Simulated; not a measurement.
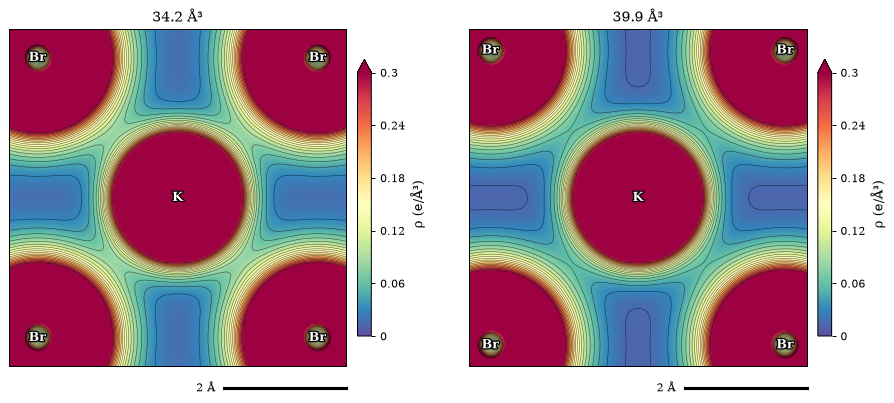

KBr. The valence charge density (pseudo) of cells scaled evenly to different volumes (given per atom above each panel), on the (110) plane of each (indices in the axes of the cell below), at one length scale and on one colour scale.

The calculation used DFT PBE, scalar-relativistic, plane waves, PAW.

Core electrons are frozen (PAW), and the valence fields are smoothed inside the atomic spheres.

The largest cell:

```
K Br
1.0
     0.00000    3.41616    3.41616
     3.41616    0.00000    3.41616
     3.41616    3.41616    0.00000
K Br
1 1
Direct
  0.00000 0.00000 0.00000
  0.50000 0.50000 0.50000
```

| volume (Å³/atom) | K–Br contact in the plane (Å) | ρ at its midpoint (e/Å³) | pressure (GPa) | gap on the mesh (eV) | 
| --- | --- | --- | --- | --- |
| 34.23 | 3.247 | 0.096 | 1.6 | 4.57 | 
| 37.61 | 3.350 | ? | ? | ? | 
| 39.87 | 3.416 | 0.071 | −0.7 | 4.17 | 

Estimate the missing row, and compare with the calculation.

Over the known rows ln ρ falls by 1.79 per Å of K–Br distance (the line through the two), which gives 0.080 e/Å³ at 3.350 Å; the calculation gives 0.080 e/Å³. For the pressure, a straight line in volume between the neighbouring rows gives 0.2 GPa; the calculation gives 0.0. For the gap on the mesh, a straight line in volume between the neighbouring rows gives 4.33 eV; the calculation gives 4.32.

Timing: 3 timed runs behind this (PBE single point; inputs of 2 atoms) needed 1.3 to 9 s of wall time each, on one thread of Arm Neoverse V2. Launch command: `dft run input.yaml --threads 1 --pin off --max-ram 2560MiB --backend cpu --events-out ev --progress --plain --runs-dir out`. The hosts were shared, and the program was a development build.
